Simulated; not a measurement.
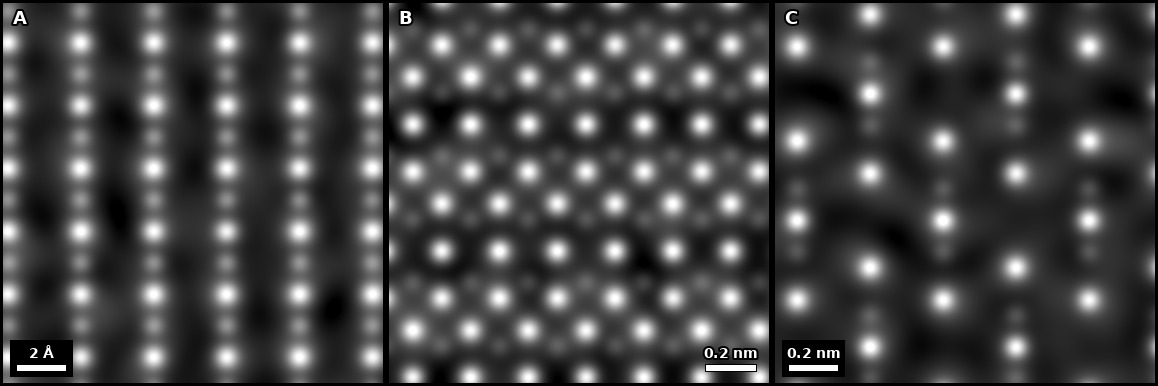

Three views of CsCuO (Cmcm, No. 63) along different zone axes. Simulated as the projected potential of neutral atoms (B = 0.8 Å²) blurred by a 0.50 Å probe, the thin-sample limit of integrated differential phase contrast. The display is stretched by a gamma of 0.8; percentages refer to the linear signal. The speckle of an amorphous layer was added. Model: the end point of a relaxation with DFT, PAW plane waves, r2scan+U.

```
O Cu Cs
1.0
     5.95687    0.00000    0.00000
     0.00000   10.33844    0.00000
     0.00000    0.00000    5.13590
O Cu Cs
4 4 4
Cartesian
  0.0000 9.0467 3.8519
  2.9784 6.4610 1.2840
  2.9784 3.8775 3.8519
  0.0000 1.2917 1.2840
  0.0000 0.0000 2.5679
  0.0000 0.0000 0.0000
  2.9784 5.1692 2.5679
  2.9784 5.1692 0.0000
  2.9784 8.4135 3.8519
  0.0000 7.0941 1.2840
  0.0000 3.2443 3.8519
  2.9784 1.9249 1.2840
```

> Match the panels to the zone axes [001], [010] and [201].

A is [010]: projected cell 2.57 × 2.98 Å, 90°, plane group p2mm. B is [201]: projected cell 2.36 × 5.30 Å, 103°, plane group c2mm. C is [001]: projected cell 5.96 × 5.97 Å, 120°, plane group c2mm.

Timing: the run behind this (6 atoms in its input) needed 1.7 min on 2 threads (processor not recorded). Command: `dft run input.yaml --threads 2 --pin off --max-ram 4096MiB --backend cpu --events-out ev --progress --plain --runs-dir out`. The program was a development build.
